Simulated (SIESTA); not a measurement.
**VO2: 7 runs along one coordinate**

System: VO2 (C2/m, 3 atoms in the cell).
Method: Kohn-Sham DFT of a periodic cell, AM05, PseudoDojo 0.4 standard, converted to PSML, spin-polarised (SIESTA 5.4.2).

The 7 runs differ only in the geometry, by an even scaling of the cell at fixed fractional positions. The structure derives from a Materials Project entry.

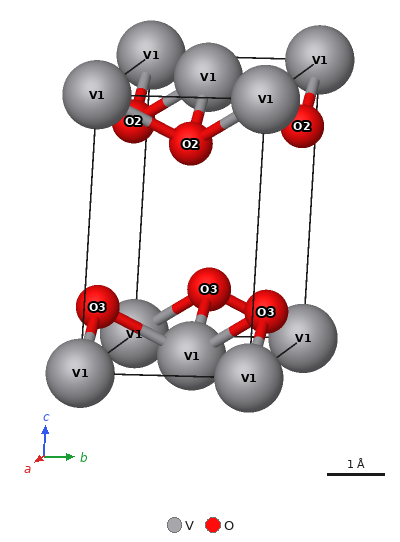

Figure 1. The structure of run 4 (ball-and-stick view of the cell 2 times as large as that of the calculation, set on its symmetry axes, seen slightly off an axis; atoms are numbered from 1 in the order of the input).

**Input of run 4**
```
SystemName                      VO2
SystemLabel                     VO2
NumberOfSpecies                 2
NumberOfAtoms                   3
%block ChemicalSpeciesLabel
  1  23 V
  2   8 O
%endblock ChemicalSpeciesLabel

LatticeConstant                 1.0 Ang
%block LatticeVectors
     2.5120750000    -1.5335970000     0.0000000000
     2.5120750000     1.5335970000     0.0000000000
    -1.5529080000     0.0000000000     4.8032290000
%endblock LatticeVectors
AtomicCoordinatesFormat         Fractional
%block AtomicCoordinatesAndAtomicSpecies
     0.0000000000     0.0000000000     0.0000000000  1  V
     0.2616710000     0.2616710000     0.7989200000  2  O
     0.7383290000     0.7383290000     0.2010800000  2  O
%endblock AtomicCoordinatesAndAtomicSpecies

%block kgrid.MonkhorstPack
    7   0   0  0.0
    0   7   0  0.0
    0   0   4  0.0
%endblock kgrid.MonkhorstPack
XC.Functional                   GGA
XC.Authors                      AM05
PAO.BasisSize                   DZP
PAO.EnergyShift                 0.002 Ry
Mesh.Cutoff                     800 Ry
Spin                            polarized
%block DM.InitSpin
    1   2.000
    2   0.000
    3   0.000
%endblock DM.InitSpin
OccupationFunction              FD
ElectronicTemperature           0.05 eV
MaxSCFIterations                200
SCF.MustConverge                false
SCF.Mixer.Method                Pulay
SCF.Mixer.Weight                0.1
SCF.Mixer.History               10
SCF.DM.Tolerance                5.0e-05
SCF.H.Tolerance                 1.0e-03 eV
WriteForces                     true
Charge.Mulliken                 end
```

Command:
```bash
siesta < VO2.fdf > VO2.out 2>&1
```

Run 3 differs from it as follows:
```diff
-     2.5120750000    -1.5335970000     0.0000000000
-     2.5120750000     1.5335970000     0.0000000000
-    -1.5529080000     0.0000000000     4.8032290000
+     2.4952149282    -1.5233040926     0.0000000000
+     2.4952149282     1.5233040926     0.0000000000
+    -1.5424854846     0.0000000000     4.7709915924
```

**Results, with one run withheld**

| run | volume per atom (Å³) | free energy per atom, from the lowest run given (meV) | pressure (GPa) |
| --- | --- | --- | --- |
| 1 | 11.596 | 0.00 | 1.23 |
| 2 | 11.843 | 1.36 | −2.90 |
| 3 | 12.090 | ? | ? |
| 4 | 12.336 | 21.48 | −9.90 |
| 5 | 12.583 | 39.05 | −12.86 |
| 6 | 12.830 | 60.93 | −15.50 |
| 7 | 13.077 | 86.63 | −17.82 |

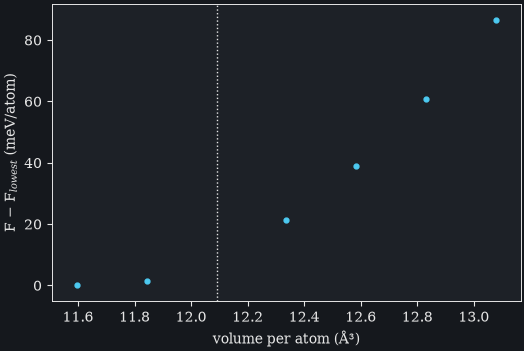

Figure 2. Free energy per atom of the runs given; the dotted line marks run 3.

Fit the runs given and predict run 3.

A cubic polynomial in V^(−2/3) (the Birch–Murnaghan form), fitted to the 6 runs given, misses them by under 0.01 meV per atom. With x = V^(−2/3) − 0.18707 Å⁻², it reads F = 22.939 − 6303.9 x + 4.2492e+05 x² + 4.3167e+05 x³ (meV per atom). At run 3 it gives 8.76 meV per atom, and the run itself gives 8.73. The slope of the fit gives a pressure −dF/dV of −6.61 GPa there, and the run prints −6.60 GPa. The fit has its minimum at 11.666 Å³ per atom, where V d²F/dV² gives 200 GPa. Cell shape and fractional positions are held, so this is the stiffness under even scaling; the relaxed bulk modulus wasn't computed and can be far lower in a crystal of layers, chains or molecules like this one.

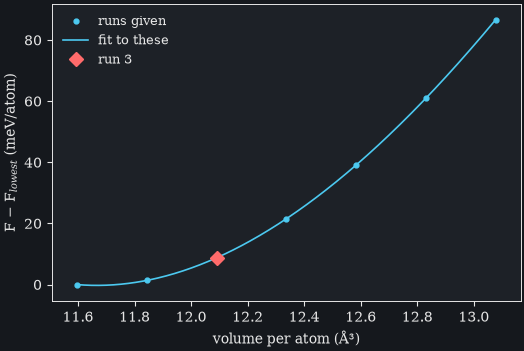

Figure 3. The fit and the withheld run.

**Some lines of the output (run 3)**
```
[...]
outcell: Cell volume (Ang**3)        :     36.2688
stepf: Fermi-Dirac step function
siesta: Etot    =     -2888.824175
siesta: FreeEng =     -2888.840006
        iscf     Eharris(eV)        E_KS(eV)     FreeEng(eV)     dDmax    Ef(eV) dHmax(eV)
siesta: E_KS(eV) =            -2901.8817
siesta: E_KS - E_eggbox =     -2901.8817
siesta: Etot    =     -2901.881705
siesta: FreeEng =     -2901.900800
siesta:         Fermi =      -6.903232
siesta: Cell volume =         36.268802 Ang**3
    Orbital volume contribution        =           2.117517 eV
```

Notes on the run: xc_check: WARNING: Pseudopotential generated with GGA PBEsol functional. Points of doubt noted for this run: mulliken charges of long orbitals. With a small basis of atomic orbitals these values can differ much from converged plane-wave results.

Cost: 7 timed runs behind this (AM05 single point; inputs of 3 atoms) needed 86 s to 1.7 min of wall time each (median 90 s), on one thread of Intel Xeon Platinum 8488C (Sapphire Rapids). Launch command of the longest: `siesta VO2.fdf > VO2.out 2>&1`. The hosts were shared with other jobs.
